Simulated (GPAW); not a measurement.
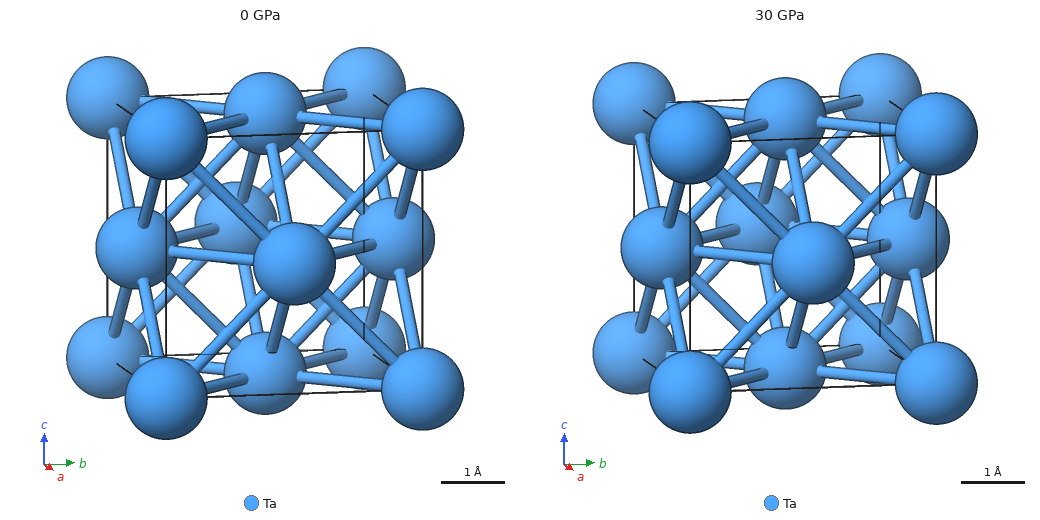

Ta, face-centred cubic (Cu type), space group Fm-3m (No. 225), relaxed (cell and atoms) under a series of hydrostatic pressures; the conventional cell is drawn at the lowest and the highest, to one scale (sticks follow a distance rule). The start was a structure as deposited in the Crystallography Open Database. This isn't the form of Ta at room conditions, which is bcc.

Alike in all runs: GPAW 26.7.0; functional PBEsol; potentials PAW data sets generated in the run's folder for this functional; cutoff 600 eV; k mesh 11 × 11 × 11 on the run's cell of 1 atom; occupations fermi-dirac, width 0.05 eV; no spin polarisation; no spin-orbit coupling.

| pressure (GPa) | volume (Å³/atom) | a (Å) |
| --- | --- | --- |
| 0.0 | 18.258 | 4.180 |
| 2.0 | ? | ? |
| 4.9 | 17.830 | 4.147 |
| 10.0 | 17.428 | 4.116 |
| 20.0 | 16.735 | 4.060 |
| 30.0 | 16.144 | 4.012 |

> What equation of state do the given rows imply, and what volume does it predict for the missing row?

The fit gives V0 = 18.26 Å³/atom, B0 = 198 GPa and B0′ = 3.4, which puts the volume at 2.0 GPa at 18.08 Å³/atom. The run gave volume 18.077 Å³/atom; a 4.166 Å.

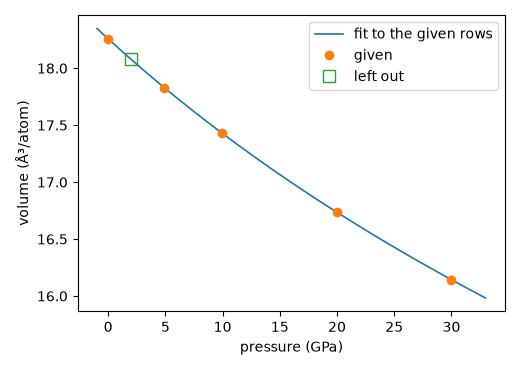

Volume against pressure, with the fit. The structure was kept in its own symmetry, so a change to another phase within this range wouldn't be seen.

Caveat: later steps reuse the first step's grids; spin-orbit coupling is left out, which matters for Ta, if less for volumes and forces than for levels.

Timing: 6 timed runs behind this (PBEsol cell relaxation) took 21 to 35 s of wall time each (median 28 s), on one thread of Arm Neoverse V2. The hosts were shared, so the times are rough.
